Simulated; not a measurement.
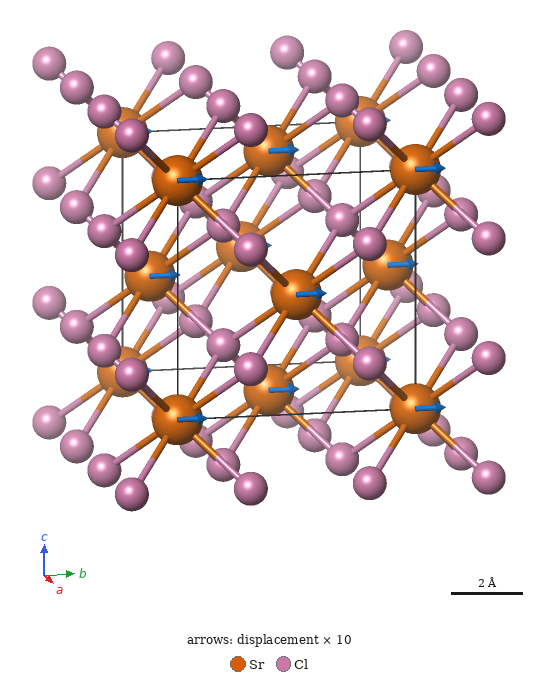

A symmetric starting cell of SrCl$_{2}$. The blue arrows show how the atoms are displaced, magnified 10 times. The picture is a ball-and-stick view of the conventional cell (4 times the calculation's cell), seen slightly off an axis. Lengths and directions refer to the drawn axes.

Method: DFT PBE, scalar-relativistic, plane waves, PAW. Settings: plane-wave cutoff 420 eV; k-point mesh 6 × 6 × 6; occupations gaussian; smearing width 0.02 eV; no spin polarisation.

> Describe the change and its computed effect.

A single atom, Sr, is moved by 0.09 Å along +b. No relaxation follows. The starting cell wasn't computed here and needn't be at equilibrium, so the pressure needn't be due to the change alone. The pressure is 1.2 GPa (not all of it need come from the change, since the unchanged cell can be under pressure at this level too). The largest force is 0.24 eV/Å, on the Sr atom, along −b. The forces mostly point back along the displacements (cosine −0.82). Among the bonded contacts that change: Cl–Sr 3.019 → 2.967 to 3.071 Å. The space group (tolerance 0.01 Å) goes from Fm-3m (No. 225) to I4mm (No. 107).

Timing: the PBE single point behind this (3 atoms in its input) took 4.5 s of wall time on one thread (processor not recorded). The program was a development build.
